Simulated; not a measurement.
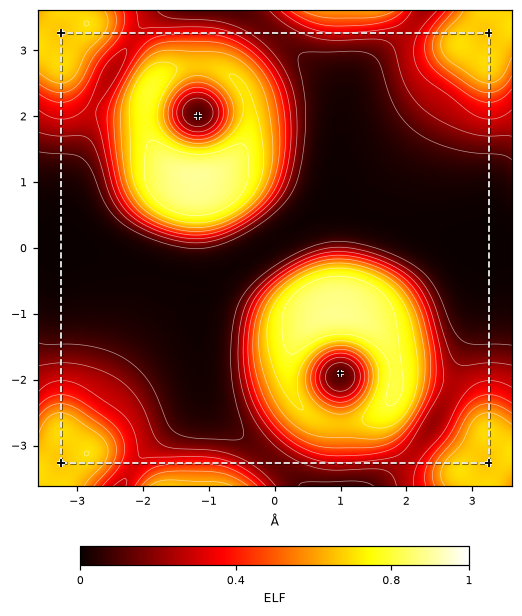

The electron localisation function on a plane through atoms (crosses mark nuclei in the plane).

These are results of an electronic-structure code, DFT PBE, scalar-relativistic, plane waves, PAW, not measurements.

Candidates:
A. WSe2 (slab), a = 3.32 Å, b = 3.32 Å, c = 30.59 Å, α = 90.00°, β = 90.00°, γ = 120.00°. 
B. PtSe2, a = 6.50 Å, b = 3.75 Å, c = 6.53 Å, α = 90.00°, β = 90.00°, γ = 90.00°. Space group Cm; changed on purpose from its base cell (all Pt atoms moved -0.100 Å, as atom 1 towards its neighbour atom 2 (Se) at 2.530 A); not relaxed (largest force 1.5 eV/Å).

**Which system is this?**

Candidate B: PtSe2 on the (010) plane of the conventional cell, which holds Pt and Se. Pt–Se (2.43 Å): the ELF is about 0.50 at the midpoint. Pt–Se (2.63 Å): the ELF is about 0.50 at the midpoint.

Of two timed runs behind this (inputs of 3 atoms), the shorter needed 18 s of wall time and the longer 36 s, on 1 to 4 threads of Arm Neoverse V2 or Intel Xeon Platinum 8259CL (Skylake/Cascade Lake). The hosts were shared, and the program was a development build.
